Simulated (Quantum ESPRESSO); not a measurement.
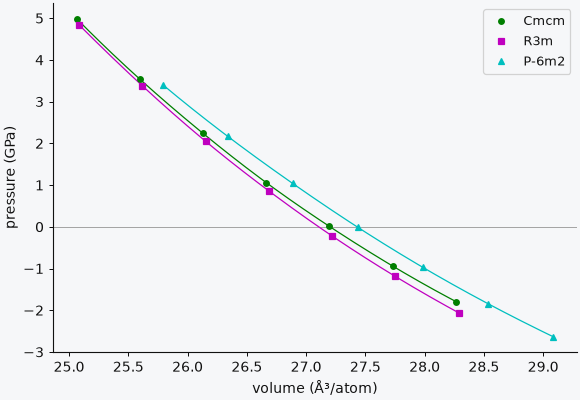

Plotted: pressure against volume, with one curve for each structure, for PbS.

Computed with Quantum ESPRESSO 7.5: plane-wave DFT, no spin polarisation; energies at scaled volumes of the given cell, shape and fractions fixed, counted from the fit's minimum, third-order Birch-Murnaghan fit. Level: PBE.

occupations Fermi–Dirac; smearing width 0.05 eV; potentials SSSP 1.3 efficiency PBE; wave cutoff 748.3 eV; density cutoff 5987 eV.

Settings that differ: Cmcm: k mesh 7×7×6; R3m: k mesh 8×8×8; P-6m2: k mesh 8×8×7.

Order the curves by fitted equilibrium volume, smallest first.

R3m 27.154, Cmcm 27.251, P-6m2 27.480 Å³/atom.

Order the curves by fitted bulk modulus, smallest first.

P-6m2 49.7, Cmcm 50.7, R3m 52.7 GPa.

For Cmcm: what does the pressure do across the range?

It falls from 4.99 GPa at volume 25.06 Å³/atom to −1.79 GPa at 28.26 Å³/atom, and changes sign near 27.20 Å³/atom.

Keep in mind: spin-orbit coupling left out, heavy elements; the atomic fractions, and in a volume scan the shape, are frozen while scaling, which makes layered, chain and framework solids too stiff.

Time and hardware: 3 timed runs behind this (PBE equation of state; inputs of 2 to 4 atoms) took 5.1 to 15 min of wall time each, on 1 to 2 threads or MPI ranks of Arm Neoverse V1 or Arm Neoverse V2. Launch command of the longest: `OMP_NUM_THREADS=1 mpirun -n 2 pw.x -nk 2 -in pw.in > pw.out`. The hosts were shared with other jobs.
